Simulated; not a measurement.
ZrV2

```
Zr V
1.0
     7.25657    0.00000    0.00000
     0.00000    7.25657    0.00000
     0.00000    0.00000    7.25657
Zr V
8 16
Direct
  0.00000 0.00000 0.00000
  0.50000 0.50000 0.00000
  0.50000 0.00000 0.50000
  0.00000 0.50000 0.50000
  0.25000 0.25000 0.25000
  0.75000 0.75000 0.25000
  0.75000 0.25000 0.75000
  0.25000 0.75000 0.75000
  0.62500 0.12500 0.12500
  0.12500 0.62500 0.12500
  0.12500 0.12500 0.62500
  0.62500 0.62500 0.62500
  0.62500 0.37500 0.37500
  0.12500 0.87500 0.37500
  0.12500 0.37500 0.87500
  0.62500 0.87500 0.87500
  0.87500 0.37500 0.12500
  0.37500 0.87500 0.12500
  0.37500 0.37500 0.62500
  0.87500 0.87500 0.62500
  0.87500 0.12500 0.37500
  0.37500 0.62500 0.37500
  0.37500 0.12500 0.87500
  0.87500 0.62500 0.87500
```

Space group Fd-3m; computed without spin polarisation.

The calculation used an electronic-structure code, DFT PBEsol, scalar-relativistic, plane waves, PAW.

What will maps of the valence pseudo-density and electron localisation function show?

V–V (2.57 Å): ρ at the midpoint is about 0.32 e/Å³; the ELF is about 0.25 at the midpoint; no shared electron pair shows on this line.
Zr–V (3.01 Å): ρ is about 0.21 e/Å³ halfway; the ELF is about 0.25 at the midpoint; no shared electron pair shows on this line.
Zr–Zr (3.14 Å): the density is about 0.17 e/Å³ at the midpoint; the ELF is about 0.15 at the midpoint: no shared electron pair shows on this line.

Does the calculation make it a metal, or give it a gap?

It has no gap at the Fermi level at this level of theory.

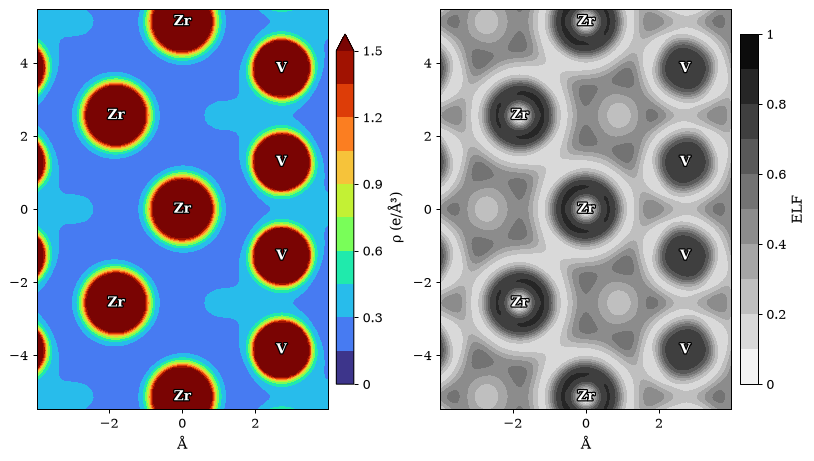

Computed valence pseudo-density and electron localisation function on the (101) plane of the conventional cell, in this order. 

A run of the PBEsol cell relaxation behind this (6 atoms in its input) took 32 s (wall time) on one thread of Arm Neoverse V2, with a peak memory of 0.44 GiB. Launch command: `dft run input.yaml --threads 1 --pin off --max-ram 2560MiB --backend cpu --events-out ev --progress --plain --runs-dir out`. The host was shared, so the time is rough. The program was a development build.
